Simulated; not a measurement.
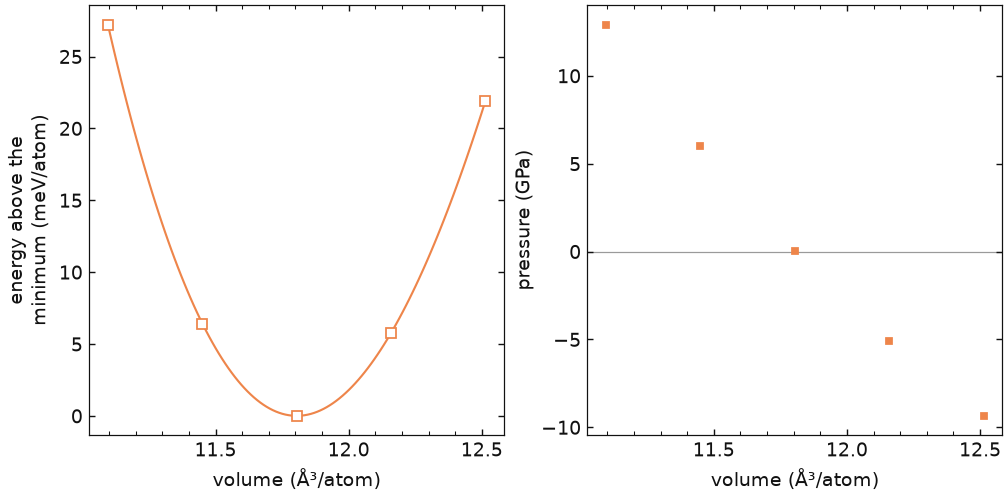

Method: third-order Birch-Murnaghan fit to density functional energies at scaled volumes of the given relaxed cell, shape and atoms relaxed at each volume (as far as symmetry leaves them free); energies count from the fitted minimum; plane waves with PAW datasets, Γ-centred k mesh. Level: PBEsol, no spin polarisation.

| setting | value |
| --- | --- |
| wave cutoff | 420 eV |
| k mesh | 8×10×6 |
| occupations | Gaussian |
| smearing width | 0.1 eV |

Cell as given: a = 5.088 Å, b = 3.358 Å, c = 5.528 Å, α = 90.00°, β = 90.00°, γ = 90.00°; 8 atoms.

**Figure.** Energy above the minimum and pressure against volume for SiNi, space group Pnma (No. 62).

A third-order Birch–Murnaghan fit gives V0 = 11.80 Å³/atom, B0 = 183 GPa and B′ = 4.4. The energy above the minimum is 27.2 meV/atom at volume 11.096 Å³/atom and 21.9 meV/atom at 12.513 Å³/atom; the lowest computed point is at volume 11.805 Å³/atom (0.0 meV/atom). The pressure falls from 12.91 GPa at volume 11.096 Å³/atom to −9.35 GPa at 12.513 Å³/atom, and changes sign near 11.81 Å³/atom. The solid is metallic at every point.

Keep in mind: no spin polarisation, a magnetic state may lie lower.

Wall times with 8 atoms in the input, where recorded: PBEsol fixed-volume relaxation (4 runs), 82 s to 2.3 min each on 2 threads of Arm Neoverse V1; PBEsol cell relaxation, 1.9 min on 2 threads of Arm Neoverse V2. Each time covers all that its run computed. The hosts were shared, and the program was a development build.
